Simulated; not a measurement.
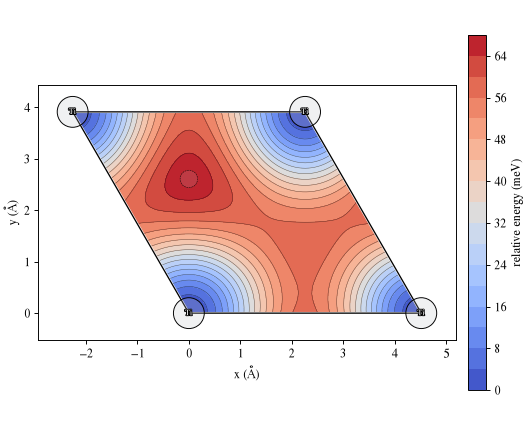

CO on a Ti(111) slab cut from the Im-3m phase, its upper half relaxed before the scan (6 atoms of substrate and one adsorbate in a 1 × 1 cell). 
- CO (O end down) is moved over the surface cell at a fixed height above a rigid substrate; the origin of the map has the adsorbate above Ti6; the height is held at 3.30 Å.
- Places are given modulo a cell vector. The map is drawn in real space over the plane of the surface.
- The grid has 6 × 6 points; 10 points were computed and 26 follow by symmetry.
- Energies are in meV, from the lowest grid point.
- With one adsorbate in each 1 × 1 cell, its nearest image is 4.5 Å away, so neighbouring adsorbates interact. At a fixed height the lowest place need not be the adsorption site. The runs have no spin polarisation; a magnetic state may lie lower.
- These are results of DFT PBE+D3(BJ), scalar-relativistic, plane waves, PAW, not measurements. Settings: cutoff 420 eV, k-mesh 6×6×1, gaussian smearing 0.1 eV, no spin polarisation.

In the figure: filled contours, labelled circles for the atoms of the top layer and small ones for the second layer, the outline of one cell of the plane. Between grid points the surface is interpolated.

The lowest grid point is at the top site over a surface Ti atom, (0/6, 0/6) of the cell vectors. It is the only kind of minimum in the scanned range. The highest grid point, a threefold hollow over a second-layer Ti atom, (2/6, 4/6) of the cell vectors, lies 66.4 meV above the lowest. On the interpolated surface the easiest way out of the lowest well to its copy in the next cell or period passes a barrier of about 56 meV.

The scan is repeated with another setting: the height is held at 3.60 Å; all else is set up alike.

Question: What does this change do to the map?

Answer: The lowest place stays at the top site over a surface Ti atom, (0/6, 0/6) of the cell vectors. The span from the lowest to the highest grid point shrinks from 66.4 to 36.9 meV. The easiest pass out of the lowest well goes from about 56 to about 31 meV on the interpolated surfaces.

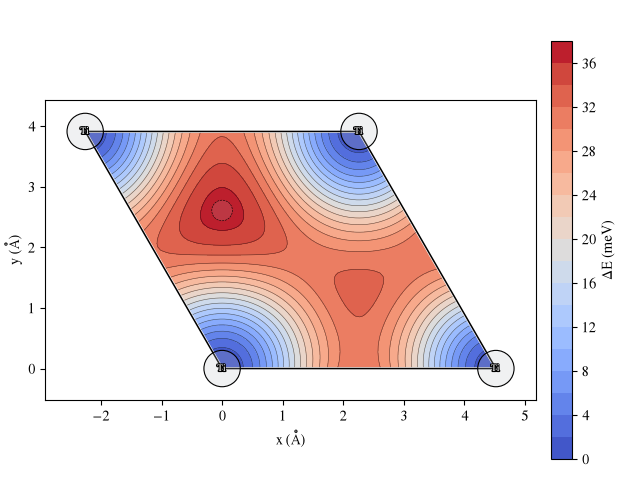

The map after the change, on a colour scale of its own. Drawn: filled contours, labelled circles for the atoms of the top layer and small ones for the second layer, the outline of one cell of the plane. Between grid points the surface is interpolated.

PAW datasets: the set soft_1.

Cost: of two timed runs behind this (inputs of 8 atoms), the shorter took 9.7 min of wall time and the longer 11 min, on one thread of AMD EPYC 7R43 (Zen 3). Launch command: `dft run input.yaml --threads 1 --pin off --max-ram 3072MiB --backend cpu --events-out ev --progress --plain --runs-dir out`. The hosts were shared with other jobs. The program was a development build.
